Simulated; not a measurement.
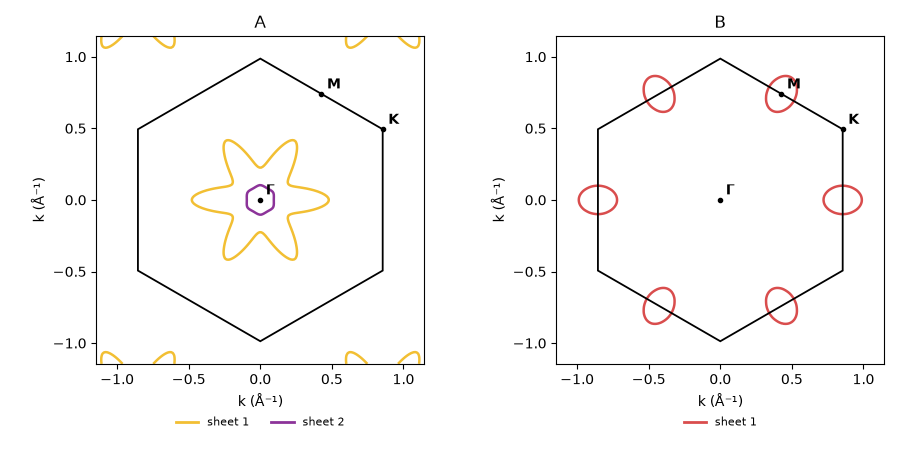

Constant-energy contours of one free-standing CdI$_{2}$ layer cut from the bulk crystal (space group of the slab cell P-3m1) near its two band edges (0.10 eV into the valence band, 0.10 eV into the conduction band), in unknown order.

Theory: DFT PBE, scalar-relativistic, plane waves, PAW; levels and slopes on a dense k mesh at the converged density. No spin polarisation. The levels come from a k mesh of 54×54×1 points. Cell and positions as given, without relaxation.

Masses come from a second pass at points close to the extrema; at the energies drawn a band may no longer be parabolic.

**Which panel shows the holes and which the electrons?**

A shows the valence band (holes), B the conduction band (electrons).

**Describe the extrema and the gap.**

Valence band (extrema up to 0.10 eV from the edge): six equivalent maxima on the Γ–M line, principal masses 0.38 and 4.18 mₑ. Band 27 forms the valence edge; band 26 begins 0.01 eV lower (at Γ). The surfaces also take in Γ, where this band lies 0.01 eV below its edge, so they needn't be separate pockets.
Conduction band (extrema up to 0.10 eV from the edge): three equivalent minima at M, principal masses 0.35 and 0.67 mₑ. Band 28 forms the conduction edge.
The gap is indirect, 2.51 eV at this level of theory, which underestimates gaps and can reorder valleys that lie close.

Spin-orbit coupling, left out here, can change the gap, its kind, the place of the band edges and the masses, since the compound holds Cd and I.

Cost: the run behind this (3 atoms in its input) needed 1.9 min (wall time) on one thread of Arm Neoverse V1, with a peak memory of 1.2 GiB. Launch command: `dft run input.yaml --threads 1 --pin off --max-ram 3072MiB --backend cpu --events-out ev --progress --plain --runs-dir out`. The host was shared with other jobs. The program was a development build.
